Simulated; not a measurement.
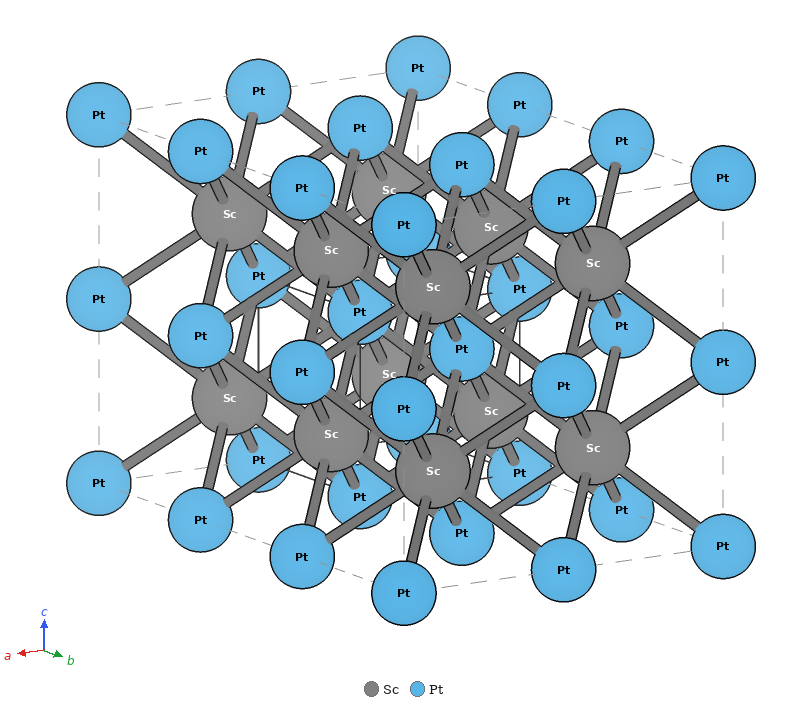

Ball-and-stick drawing of the structure, looking from a general direction. Solid lines give the conventional unit cell, repeated here 2×3×2 times. Cell: a = 3.303 Å, b = 3.303 Å, c = 3.303 Å, α = 90.00°, β = 90.00°, γ = 90.00°.

Chemical formula ScPt. Space group: Pm-3m (No. 221). Lattice: primitive cubic. Among the common structure types it is caesium chloride (CsCl, B2) type. With Z = 1, the cell contains 1 Sc, 1 Pt. Each Sc atom is coordinated by eight Pt in a cubic arrangement at about 2.9 Å. Pt bonds to eight Sc in a cubic arrangement at about 2.9 Å. The bonds build a three-dimensional framework.

The structure comes from a structure as deposited in the Crystallography Open Database. Earlier steps of the study may have refined or changed the cell and positions. It was the input of a calculation with the program.

The r2SCAN single point behind this (2 atoms in its input) took 32 s of wall time on one thread (processor not recorded). The program was a development build.
